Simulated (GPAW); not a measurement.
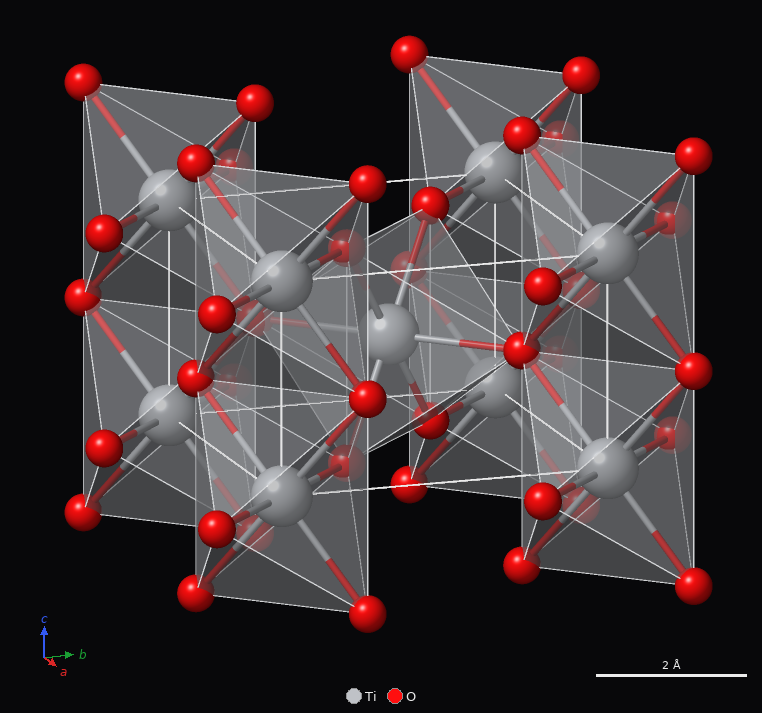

TiO₂, rutile, space group P4₂/mnm (No. 136), a = 4.600 Å, b = 4.600 Å, c = 2.959 Å, α = 90.00°, β = 90.00°, γ = 90.00°. Drawn in the polyhedral manner and seen slightly off an axis. Atoms at the boundary of the conventional unit cell (the box) are drawn once for each face, edge or corner they touch. Some atoms of the next cells are drawn as well. The cell is a structure listed in the Materials Project.

One fixed geometry was run with a growing Hubbard U on Ti d. Alike in all runs: GPAW 26.7.0; functional PBEsol; potentials PAW data sets generated in the run's folder for this functional; cutoff 800 eV; k mesh 4 × 4 × 7 on the run's cell of 6 atoms; occupations fermi-dirac, width 0.05 eV; no spin polarisation; no spin-orbit coupling.

| U (eV) | gap (eV) | pressure (GPa) |
| --- | --- | --- |
| 0 | 1.84 | -1.4 |
| 1 | 1.98 | -0.3 |
| 2 | 2.14 | 0.8 |
| 3 | 2.30 | 2.0 |
| 4 | ? | ? |
| 6 | 2.81 | 5.7 |
| 8 | 3.19 | 8.3 |

Q: Fill in the row that is left out.

A: At U = 4 eV the run gave a gap of 2.47 eV and a pressure of 3.2 GPa. A straight line between the neighbouring rows gives 2.47 eV, which is close.

Total energies at different U can't be compared. Gaps are the least found among the computed k-points, which can miss the band edges.

Wall-clock times with 6 atoms in the input: PBEsol+U band structure (6 runs), 2.8 to 2.9 min each; PBEsol band structure, 2.9 min. They ran on one thread of Arm Neoverse V2. Each time covers all that its run computed. The hosts were shared, so the times are rough.
